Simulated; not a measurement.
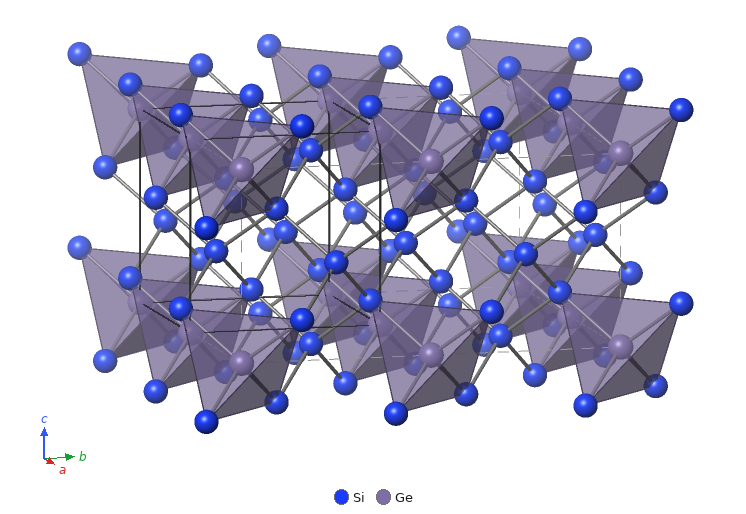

View slightly off an axis, drawn as a polyhedral model. One conventional unit cell is drawn solid; the view covers 2×2×1 cells. Some neighbours outside the box are added.

Si$_{7}$Ge, space group P-43m (No. 215), a = 5.31 Å, b = 5.31 Å, c = 5.31 Å, α = 90.00°, β = 90.00°, γ = 90.00°.

The calculation used an electronic-structure code, DFT r2SCAN, scalar-relativistic, plane waves, PAW, with E_cut = 500 eV, an 8×8×8 grid in reciprocal space, Gaussian smearing of 0.02 eV, no spin polarisation.

Classify it as metallic or gapped, with the value.

Answer. A semiconductor at this level, with a gap of 0.40 eV.

What is the pressure at this volume?

Answer. The computed pressure is 10.0 GPa (compressed: it would expand).

The structure was taken from a structure listed in the Materials Project. Earlier steps of the study, as a rule a relaxation of our own, may have changed the cell and positions, so they can lie some per cent off the listed ones. It went into a calculation with the program.

At this level of theory the run's own cell isn't at rest (compressed, at 10 GPa), so its distances can differ from those at equilibrium, the more so the softer the solid.

The run behind this (8 atoms in its input, 2 SCF iterations) took 17 s (wall time) on 2 threads of Intel Xeon 6975P-C (Granite Rapids), with a peak memory of 0.7 GiB. Launch command: `dft run input.yaml --threads 2 --pin off --max-ram 5120MiB --backend cpu --events-out ev --progress --plain --runs-dir out`. The host was shared, and the program was a development build.
